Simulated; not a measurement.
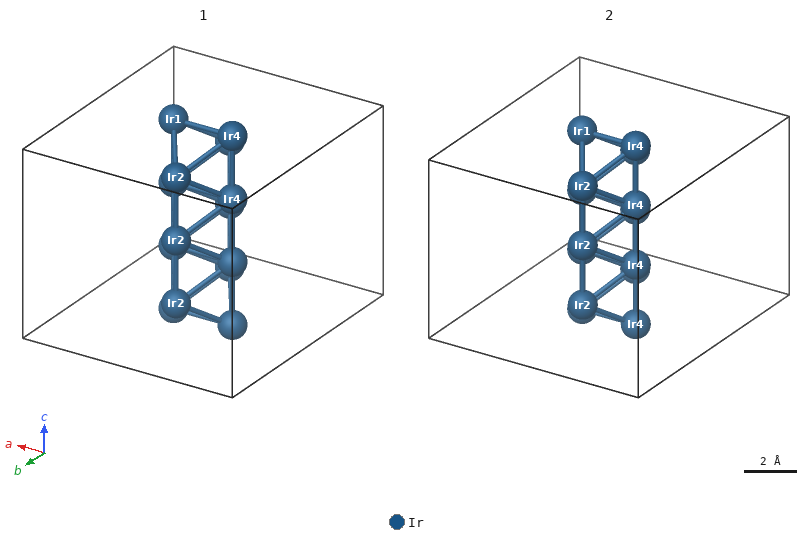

Two geometries of a wire of composition Ir, drawn at one scale. One is the start of a relaxation, the other its converged end. The picture is a ball-and-stick view of the 3 repeat of the cell, with the vacuum cut short, seen from a free direction.

Method: DFT PBE, scalar-relativistic, plane waves, PAW. (plane-wave cutoff 420 eV; k-point mesh 1 × 1 × 20; occupations gaussian; smearing width 0.05 eV; no spin polarisation; cell relaxed at fixed a, b, alpha, beta, gamma; force threshold 0.02 eV/Å; at most 45 steps)

### Which of the two is the end point?

Structure 2 is the relaxed one. Case: wire along [1 1 0], 4 atoms a period. After 5 accepted moves (6 points after the start) the energy has fallen by 1.119 eV per cell of the calculation. The largest force component goes from 3.1 to 0.006 eV/Å. At 1 point the geometry stayed and the basis and grid were re-selected for the new cell (energy shift of 2.6 meV per cell of the calculation at most each time). The largest moves relative to the centre of the atoms, 0.13 Å, are those of Ir atoms. Along the periodic axis the drawn cell goes c 8.211 → 7.749 Å (−5.6 %). Some distances before and after: Ir–Ir 2.737 → 2.486 Å, Ir–Ir 2.737 → 2.583 Å, Ir–Ir 2.737 → 2.605 Å. Among the angles between lasting bonds that change: Ir–Ir–Ir 90.0° → 87.0°, Ir–Ir–Ir 60.0° → 57.0°. The run took 29 s on 4 threads of Arm Neoverse V1, on a shared host, peak memory 0.8 GiB.

Limits of the set-up: the k-point mesh may be coarse for a cell with partly filled bands.
